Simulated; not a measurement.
# LaN (P4/nmm): notebook

The runs below take LaN through band structure, with PBEsol.

All numbers are computed with an electronic-structure code; they aren't measurements. Logs are shortened: lines on timing, memory, paths and dates and some standing lists are left out, and cuts for length are marked.

### 1 Starting point

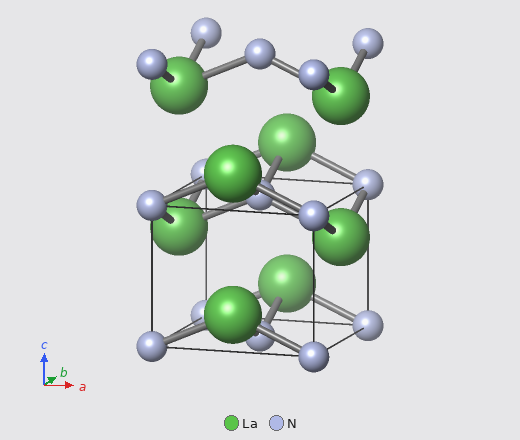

The structure, seen slightly off an axis (lanthanum green, nitrogen light blue).

The cell comes from a database or a generator and needn't be the stable form of this composition.

### 2 Band structure, PBEsol

input.yaml reads:

```yaml
crystal:
  lattice:
    - [4.458485, 0.0, 0.0]
    - [0.0, 4.458485, 0.0]
    - [0.0, 0.0, 3.756109]
  atoms:
    - { symbol: La, position: [0.0, 0.5, 0.73851] }
    - { symbol: La, position: [0.5, 0.0, 0.26149] }
    - { symbol: "N", position: [0.0, 0.0, 0.0] }
    - { symbol: "N", position: [0.5, 0.5, 0.0] }
kpoints:
  mp_grid: { grid: [6, 6, 7] }
  band_path:
    path:
      - [0.0, 0.0, 0.0]
      - [0.0, 0.5, 0.0]
      - [0.5, 0.5, 0.0]
      - [0.0, 0.0, 0.0]
      - [0.0, 0.0, 0.5]
      - [0.0, 0.5, 0.5]
      - [0.5, 0.5, 0.5]
      - [0.0, 0.0, 0.5]
    npoints: 12
scf:
  occupations: { method: fermi_dirac, width: 0.05 }
hamiltonian:
  xc: pbesol
  pseudopotentials: { kind: all_electron, lapw: { basis_error: 0.002 } }
output:
  forces: true
  stress: true
  eigenvalues: true
```

Potentials or basis: all-electron LAPW, scalar-relativistic.

Started as:

```bash
> dft run input.yaml --threads 4 --pin off --max-ram 12288MiB --backend cpu --events-out ev --progress --plain --runs-dir out
```

Output:

```text
Warning: RAYON_NUM_THREADS=4 ignored (pool sized by the plan → 4); use --threads N
LAPW: plane waves up to 7.795 Å⁻¹, error target 2.0e-3 eV per atom; small_component_spin mean_spin; N in spheres of 1.113 Å, 7 of its electrons in bands, Dirac shells []; La in spheres of 1.323 Å, 29 of its electrons in bands, Dirac shells [] (how accurate: hamiltonian.pseudopotentials.lapw.basis_error, Limitations)
Engine: dft, x86_64-unknown-linux-gnu
Pseudopotentials: kind: all_electron
Pseudopotential: La, LAPW, valence charge 29, lapw/all_electron/scalar/gaussian/La, Koelling and Harmon's equation, gaussian nucleus
Pseudopotential: N, LAPW, valence charge 7, lapw/all_electron/scalar/gaussian/N, Koelling and Harmon's equation, gaussian nucleus
Functional definition: PBEsol
  exchange = pbesol_x
  correlation = pbesol_c
Crystal: 4 atoms, lattice volume = 74.664 Å³
Basis set: ecut = 231.52885541943886 eV, 593 PW (Γ), exchange–correlation at level 2
Bands: 44, of which v1, the nominal top of the filled ones, is band 36 counted from 1 (35 counted from 0)
Symmetry: 16 space group operations
Space group: P4/nmm (ITA 129), of the structure as read, at distance tolerance 4.2e-5 Å
k-points: 40 of 252
Non-local potential: La, projectors of the file, none
Non-local potential: N, projectors of the file, none
Initial density: superposition of atomic densities (chi_scale 0.1, normalization cell, long waves kept (reshape's long-wave potential 0.00 eV rms))
Initial wavefunctions: plane waves of lowest kinetic energy (no species holds an atomic orbital)
Functional: x = pbesol(κ = 0.804, μ = 0.12345679012345678), c = pbesol(β = 0.046)
iter 1 solved again at ethr=1.94e-2 eV; its pass at ethr=1.00e-1 eV (dr2=1.40e1 eV) is discarded
SCF iter   1: F=—  HF=-465018.432368 eV  |F-HF|=—  |Δ(HF+E_count)|=         —  Δρ=9.91e-2  dr2=1.40e1  ethr=1.94e-2  ⟨swp⟩=2.0  Hψ=11558  notcnv=0
preconditioner: auto → Resta (q_TF=auto, 2.712 Å⁻¹)  ε∞=4.0  [insulator: Δε(μ)=4.105 eV  Ē_g=13.202 eV  σ=0.050 eV  W_gap=1.00  n_scr=26 (ndim 8)  ℏωp=22.7 eV  f_vac=0.000  D(μ)=0.00/eV (n_scr^D=0)  ε∞_Penn≈4.0]
iter 2 solved again at ethr=1.94e-3 eV; its pass at ethr=1.94e-2 eV (dr2=1.40e0 eV) is discarded
SCF iter   2: F=—  HF=-465014.805427 eV  |F-HF|=—  |Δ(HF+E_count)|=    3.63e0  Δρ=4.04e-2  dr2=1.40e0  ethr=1.94e-3  ⟨swp⟩=2.0  Hψ=9558  notcnv=0
SCF iter   3: F=—  HF=-465013.360630 eV  |F-HF|=—  |Δ(HF+E_count)|=    1.44e0  Δρ=2.65e-2  dr2=1.14e0  ethr=1.94e-3  ⟨swp⟩=3.8  Hψ=6300  notcnv=0
SCF iter   4: F=—  HF=-465013.182513 eV  |F-HF|=—  |Δ(HF+E_count)|=         —  Δρ=6.87e-3  dr2=4.49e-2  ethr=1.59e-3  ⟨swp⟩=3.3  Hψ=6033  notcnv=0
the basis was enlarged: its passes take 713.0 KiB over the memory plan, 4 of 4 planned eigensolver slots
SCF iter   5: F=—  HF=-465013.142386 eV  |F-HF|=—  |Δ(HF+E_count)|=   4.01e-2  Δρ=6.90e-3  dr2=6.26e-2  ethr=6.24e-5  ⟨swp⟩=3.0  Hψ=6203  notcnv=0
SCF iter   6: F=—  HF=-465013.120597 eV  |F-HF|=—  |Δ(HF+E_count)|=   2.18e-2  Δρ=1.04e-3  dr2=1.68e-3  ethr=6.24e-5  ⟨swp⟩=3.0  Hψ=6256  notcnv=0
SCF iter   7: F=—  HF=-465013.120355 eV  |F-HF|=—  |Δ(HF+E_count)|=   2.42e-4  Δρ=4.70e-4  dr2=3.08e-4  ethr=2.33e-6  ⟨swp⟩=2.0  Hψ=5560  notcnv=0
SCF iter   8: F=—  HF=-465013.120332 eV  |F-HF|=—  |Δ(HF+E_count)|=   2.39e-5  Δρ=9.91e-5  dr2=1.30e-5  ethr=4.28e-7  ⟨swp⟩=3.0  Hψ=5791  notcnv=0
SCF iter   9: F=—  HF=-465013.120322 eV  |F-HF|=—  |Δ(HF+E_count)|=   9.67e-6  Δρ=7.76e-5  dr2=9.93e-6  ethr=1.80e-8  ⟨swp⟩=2.0  Hψ=5561  notcnv=0
SCF iter  10: F=—  HF=-465013.120319 eV  |F-HF|=—  |Δ(HF+E_count)|=   2.54e-6  Δρ=1.02e-5  dr2=1.63e-7  ethr=1.38e-8  ⟨swp⟩=3.0  Hψ=5670  notcnv=0
SCF iter  11: F=-465013.120320 eV  HF=-465013.120320 eV  |F-HF|=1.86e-9  |Δ(HF+E_count)|=   4.83e-7  Δρ=2.02e-6  dr2=2.56e-9  ethr=2.27e-10  ⟨swp⟩=3.0  Hψ=5791  notcnv=0
SCF 1 converged in 11 iterations: F = -465013.120320 eV  dr2 = 2.56e-9
the search or the solves at the SCF's close seem to have found levels that the self-consistency loop had missed (the run counts 1). By its estimate they hold under 1e-12 electrons; where the run keeps them, the occupations were computed again with them
NSCF: frozen V_eff on 85 k-points
SCF converged after 11 iterations
Free energy (F): -465013.120320 eV
Harris-Foulkes:  -465013.120320 eV  (|F-HF|=1.86e-9)
Internal energy: -465013.120320 eV  (E = F + TS)
E sigma→0 (E₀):  -465013.120320 eV
Fermi energy:    15.493302 eV
--- Per-component energies (eV) ---
  E_band       = -6027.172958
  E_kinetic    = 496387.631569
  E_xc         = -11286.952430
  E_electrostatic = -950113.799458  (all electrons and nuclei)
  E_smearing   = -0.000000  (= −TS)
  E_closure    = 0.000000  (closes the sum)
  E_atoms      = -464980.169633  (free atoms, spherical and without spin; not in F)
  Σ components = -465013.120320   (vs F -465013.120320, Δ=0.00e0)
  Basis errors (estimates in eV, not in F): energy 1.0e-3 per atom: plane waves 9.3e-4 (5.4e-4 summed), levels above the bands 2.6e-25, relativity 5.1e-8, radial functions 1.2e-4, core shells 7.2e-9; eigenvalues (radial functions only) 3.8e-6; not estimated: angular momenta, meshes, grids; target (lapw.basis_error) 2.0e-3; muffin-tin radii N 1.113 Å, La 1.323 Å
--- Forces (eV/Å), atoms counted from 1 ---
  atom   1  La    -0.00000000     0.00000000     0.14296947
  atom   2  La     0.00000000     0.00000000    -0.14296947
  atom   3  N     -0.00000000     0.00000000     0.00000000
  atom   4  N      0.00000000     0.00000000    -0.00000000
  max |Σ_I F_I| component: 0.00e0 eV/Å
--- Stress (GPa, compression-positive) ---
       -4.523554       0.000000       0.000000
        0.000000      -4.523554       0.000000
        0.000000       0.000000      -3.276464
  P = ⅓ Tr σ = -4.1079 GPa (-41.079 kbar)
--- Band table (eV; the first three rows and the last of 40) ---
  k-point 0: bands = ["-358.7610", "-358.7610", "-242.5161", "-242.5161", "-176.2594", "-176.2594", "-176.1877", "-176.1877", "-176.1877", "-176.1877", "-80.4154", "-80.4154", "-80.3893", "-80.3893", "-80.3891", "-80.3891", "-80.3560", "-80.3558", "-80.3284", "-80.3283", "-16.6133", "-16.2086", "-0.9222", "-0.9222", "-0.7861", "0.2895", "0.2895", "0.3861", "2.4468", "3.2395", "11.7578", "13.4684", "13.4684", "13.5353", "14.3868", "14.3868", "16.2836", "16.3358", "17.1826", "17.9505", "17.9774", "17.9774", "18.1144", "18.1271"]
  k-point 1: bands = ["-358.7610", "-358.7610", "-242.5161", "-242.5161", "-176.2594", "-176.2594", "-176.1877", "-176.1877", "-176.1877", "-176.1877", "-80.4154", "-80.4154", "-80.3893", "-80.3893", "-80.3892", "-80.3892", "-80.3560", "-80.3559", "-80.3284", "-80.3283", "-16.5814", "-16.2153", "-0.9314", "-0.8515", "-0.8515", "0.1494", "0.2460", "0.2460", "2.4837", "3.4075", "11.8689", "13.0818", "13.2561", "13.2561", "14.2280", "14.2280", "16.4065", "16.5864", "17.5654", "17.9261", "18.0521", "18.0521", "18.0641", "18.2246"]
  k-point 2: bands = ["-358.7610", "-358.7610", "-242.5161", "-242.5161", "-176.2594", "-176.2594", "-176.1877", "-176.1877", "-176.1877", "-176.1877", "-80.4154", "-80.4154", "-80.3893", "-80.3893", "-80.3892", "-80.3892", "-80.3560", "-80.3559", "-80.3284", "-80.3284", "-16.4976", "-16.2420", "-1.2316", "-0.6567", "-0.6567", "-0.3173", "0.1120", "0.1120", "2.5694", "3.7241", "11.9180", "12.3045", "12.9013", "12.9013", "13.7990", "13.7990", "16.7424", "17.2111", "17.9098", "18.0730", "18.2486", "18.2486", "18.2613", "18.4133"]
  k-point 39: bands = ["-358.7610", "-358.7610", "-242.5161", "-242.5161", "-176.2594", "-176.2594", "-176.1877", "-176.1877", "-176.1877", "-176.1877", "-80.4153", "-80.4153", "-80.3892", "-80.3892", "-80.3892", "-80.3892", "-80.3559", "-80.3559", "-80.3284", "-80.3284", "-16.3135", "-16.3135", "-1.5339", "-1.5339", "-0.7786", "-0.7786", "-0.3934", "-0.3934", "4.8835", "4.8835", "12.9311", "12.9311", "13.4097", "13.4097", "13.4796", "13.4796", "17.4508", "17.4508", "17.4532", "17.4532", "18.1832", "18.1832", "18.1938", "18.1938"]
```

Run time: 5.1 s. Hardware: 4 threads of AMD EPYC 9R45 (Zen 5), shared host; peak memory 0.49 GiB.

What came out:

```
Free energy             : -465013.1203 eV
Pressure                : -4.1 GPa
Largest force           : 0.143 eV/Å
Band gap on the k mesh  : 1.63 eV, indirect (least direct gap 1.90 eV)
Band gap along the path : 1.60 eV, indirect (least direct gap 1.90 eV)
```

Forces in eV/Å, atoms in the order of the input:
```
La   0.000  0.000  0.143
La   0.000  0.000 -0.143
N    0.000  0.000  0.000
N    0.000  0.000  0.000
```

Stress tensor (GPa, compression positive):
```
-4.52  0.00  0.00
 0.00 -4.52  0.00
 0.00  0.00 -3.28
```

Levels at the corners of the path, in eV from the valence-band top:
```csv
point,band 32,band 33,band 34,band 35,band 36,band 37,band 38,band 39,band 40,band 41
Γ,-1.21,-1.21,-1.15,-0.30,-0.30,1.60,1.65,2.50,3.27,3.29
X,-2.07,-1.15,-1.15,-1.03,-1.03,1.77,1.77,2.68,2.68,2.90
M,-3.03,-1.44,-1.44,-0.60,-0.60,1.75,1.75,2.37,2.37,3.43
Γ,-1.21,-1.21,-1.15,-0.30,-0.30,1.60,1.65,2.50,3.27,3.29
Z,-2.90,-1.99,-1.99,-1.34,-1.34,2.63,2.85,3.34,3.49,3.62
R,-2.37,-2.00,-2.00,-1.31,-1.31,3.18,3.18,3.50,3.50,3.56
A,-1.69,-1.26,-1.26,-1.22,-1.22,2.75,2.75,2.77,2.77,3.49
Z,-2.90,-1.99,-1.99,-1.34,-1.34,2.63,2.85,3.34,3.49,3.62
```

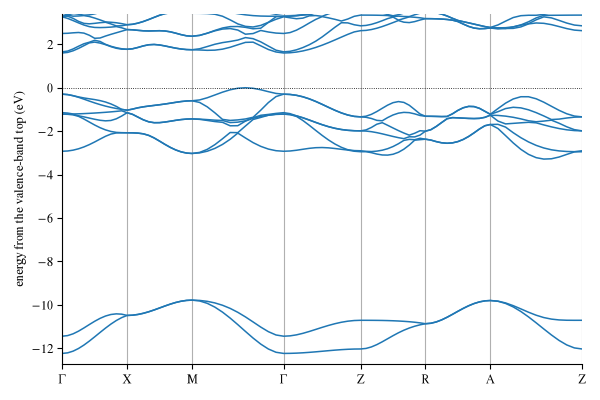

Bands along the path. Deeper bands lie below the picture.

Caveat: spin-orbit coupling is left out, which moves the levels of the heavy elements. PBEsol gaps usually lie below the measured ones, often by a third to a half.

### 3 Band structure, PBEsol

Edit input.yaml of step 2 so:

```diff
@@ -27,3 +27,6 @@
   xc: pbesol
-  pseudopotentials: { kind: all_electron, lapw: { basis_error: 0.002 } }
+  pseudopotentials:
+    kind: all_electron
+    lapw: { basis_error: 0.002 }
+    relativity: none
 output:
```

Potentials or basis: all-electron LAPW, non-relativistic.

Started as:

```bash
> dft run input.yaml --threads 4 --pin off --max-ram 12288MiB --backend cpu --events-out ev --progress --plain --runs-dir out
```

Wall time 4.9 s (4 threads of AMD EPYC 9R45 (Zen 5), shared host); peak memory 0.49 GiB.

The run converged. Its results:

| Item | Value |
| --- | --- |
| Free energy | -450357.3572 eV |
| Pressure | -4.3 GPa |
| Largest force | 0.085 eV/Å |
| Band gap on the k mesh | 1.60 eV, indirect (least direct gap 1.69 eV) |
| Band gap along the path | 1.58 eV, indirect (least direct gap 1.65 eV) |

Forces in eV/Å, atoms in the order of the input:
```
La   0.000  0.000 -0.085
La   0.000  0.000  0.085
N    0.000  0.000  0.000
N    0.000  0.000  0.000
```

Stress tensor (GPa, compression positive):
```
-5.07  0.00  0.00
 0.00 -5.07  0.00
 0.00  0.00 -2.65
```

Levels at the corners of the path, in eV from the valence-band top:
| point | band 32 | band 33 | band 34 | band 35 | band 36 | band 37 | band 38 | band 39 | band 40 | band 41 |
| --- | --- | --- | --- | --- | --- | --- | --- | --- | --- | --- |
| Γ | -1.07 | -0.98 | -0.98 | -0.32 | -0.32 | 1.58 | 1.70 | 1.77 | 1.88 | 1.88 |
| X | -1.81 | -0.99 | -0.99 | -0.85 | -0.85 | 1.80 | 1.80 | 1.85 | 1.85 | 1.91 |
| M | -2.42 | -1.40 | -1.40 | -0.62 | -0.62 | 1.65 | 1.65 | 1.95 | 1.95 | 2.13 |
| Γ | -1.07 | -0.98 | -0.98 | -0.32 | -0.32 | 1.58 | 1.70 | 1.77 | 1.88 | 1.88 |
| Z | -2.44 | -1.71 | -1.71 | -1.31 | -1.31 | 1.70 | 1.80 | 1.86 | 2.02 | 2.09 |
| R | -2.20 | -1.72 | -1.72 | -1.11 | -1.11 | 1.87 | 1.87 | 1.99 | 1.99 | 2.22 |
| A | -1.32 | -1.26 | -1.26 | -0.98 | -0.98 | 1.93 | 1.93 | 2.07 | 2.07 | 2.11 |
| Z | -2.44 | -1.71 | -1.71 | -1.31 | -1.31 | 1.70 | 1.80 | 1.86 | 2.02 | 2.09 |

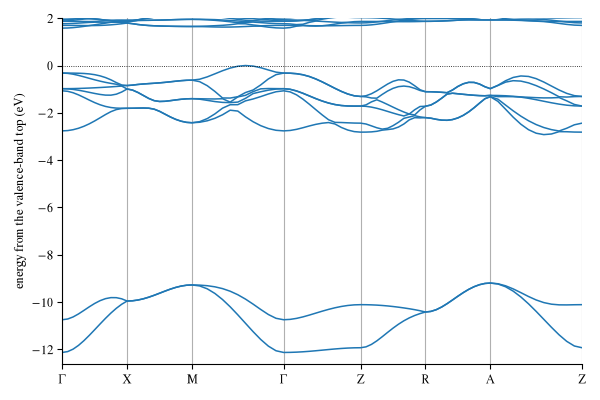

Bands along the path. Deeper bands lie below the picture.

Caveat: relativity is left out, which matters for the heavier elements; spin-orbit coupling is left out, which moves the levels of the heavy elements. As with any semilocal functional, this PBEsol gap is likely too small.
